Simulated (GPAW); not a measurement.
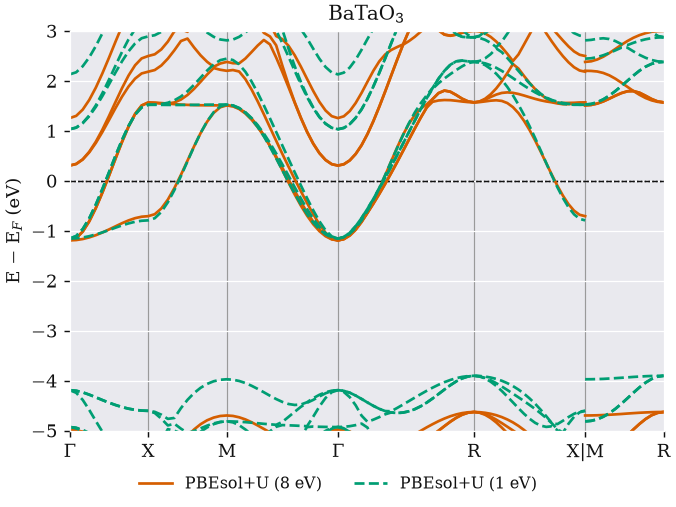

Band structures of cubic perovskite-type BaTaO3, space group Pm-3m, 5 atoms in the cell (cubic a = 4.131 Å), by two methods on the same cell. Each is counted from its own Fermi level.

What changes from one method to the other?

Answer. Both give a metal. Levels within 1 eV of the Fermi level in either run differ by 0.23 eV on average and by 0.73 eV at most (between Γ and X). Filled levels 1 to 5 eV under it lie 0.57 eV higher on average in PBEsol+U (1 eV) than in PBEsol+U (8 eV).

Settings. PBEsol+U (8 eV): Ta d U = 8 eV, PAW data sets generated in the run's folder for this functional, no spin polarisation, no spin-orbit coupling, 7×7×7 k mesh, 800 eV cutoff, Fermi-Dirac smearing of 0.05 eV (GPAW). PBEsol+U (1 eV): Ta d U = 1 eV, PAW data sets generated in the run's folder for this functional, no spin polarisation, no spin-orbit coupling, 7×7×7 k mesh, 800 eV cutoff, Fermi-Dirac smearing of 0.05 eV (GPAW).

The cell is at 0 GPa in PBEsol+U (8 eV) and −6 GPa in PBEsol+U (1 eV). An odd number of electrons without spin polarisation forces a metal. Spin-orbit coupling is left out, which matters for Ta. The cell comes from a database of computed structures, and whether it is the stable form of this composition wasn't checked.

Of two timed runs behind this (PBEsol+U band structure; inputs of 5 atoms), the shorter took 3.5 min of wall time and the longer 3.8 min, on one thread of Intel Xeon Platinum 8488C (Sapphire Rapids). The hosts were shared with other jobs, which can slow a run.
